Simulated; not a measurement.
Consider Cu2O.

Input

```
crystal:
  lattice:
    - [4.2228967997, 0.0, 0.0]
    - [0.0, 4.2228967997, 0.0]
    - [0.0, 0.0, 4.2228967997]
  atoms:
    - { symbol: Cu, position: [0.25, 0.25, 0.75] }
    - { symbol: Cu, position: [0.75, 0.25, 0.25] }
    - { symbol: Cu, position: [0.25, 0.75, 0.25] }
    - { symbol: Cu, position: [0.75, 0.75, 0.75] }
    - { symbol: O, position: [0.5, 0.5, 0.5] }
    - { symbol: O, position: [0.0, 0.0, 0.0] }
kpoints:
  mp_grid: { grid: [6, 6, 6] }
hamiltonian:
  xc: r2scan
  dispersion: rvv10
scf:
  occupations: { method: fermi_dirac, width: 0.03 }
relax:
  f_tol: 0.01
  cell: {}
  max_steps: 120
output:
  write_density: true
  write_potential: true
  elf: true
  volumetric_format: npy
```

Run with:

```sh
dft run input.yaml --threads 2 --pin off --max-ram 2211MiB --backend cpu --events-out ev --progress --plain --runs-dir out
```

Below, planes, directions and counts refer to the conventional cell (a = 4.23 Å, b = 4.23 Å, c = 4.23 Å, α = 90.00°, β = 90.00°, γ = 90.00°).

The fields are those of the run's last geometry, not of the input's.

Space group Pn-3m; a cell that goes back to a database of computed crystals (as listed there, or changed since), not necessarily the ambient phase; started from the database structure prototype, which need not be the ambient phase; computed without spin polarisation.

Level of theory: DFT, r2SCAN+rVV10, plane waves, PAW.

> What will maps of the valence pseudo-density and electron localisation function show?

Cu–O (1.83 Å): ρ is about 0.84 e/Å³ halfway; the ELF peaks at about 0.85 in the valence shell of O, 0.6 Å from its nucleus, and is about 0.25 at the midpoint; no localised pair shows between them.

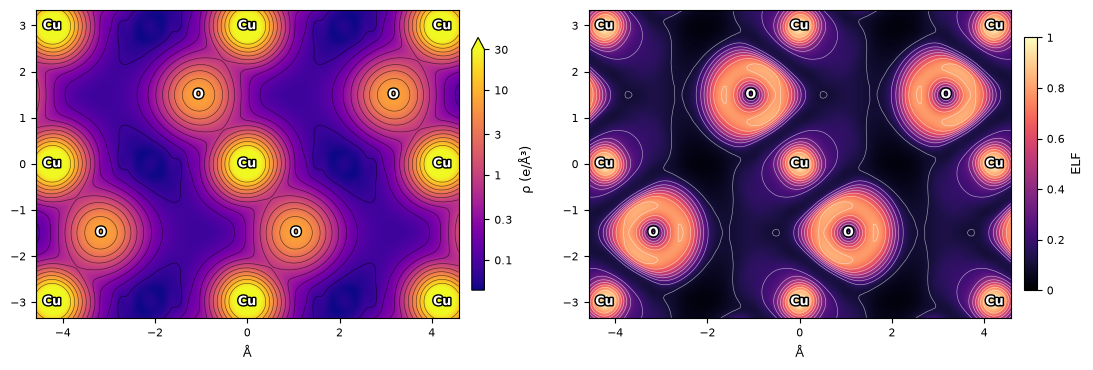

Computed valence pseudo-density and electron localisation function on the (11̄0) plane of the conventional cell, in this order. 

Cost: the r2SCAN+rVV10 relaxation behind this (6 atoms in its input) took 31 s of wall time on 2 threads of Intel Xeon Platinum 8259CL (Skylake/Cascade Lake), with a peak memory of 0.71 GiB. The host was shared with other jobs. The program was a development build.
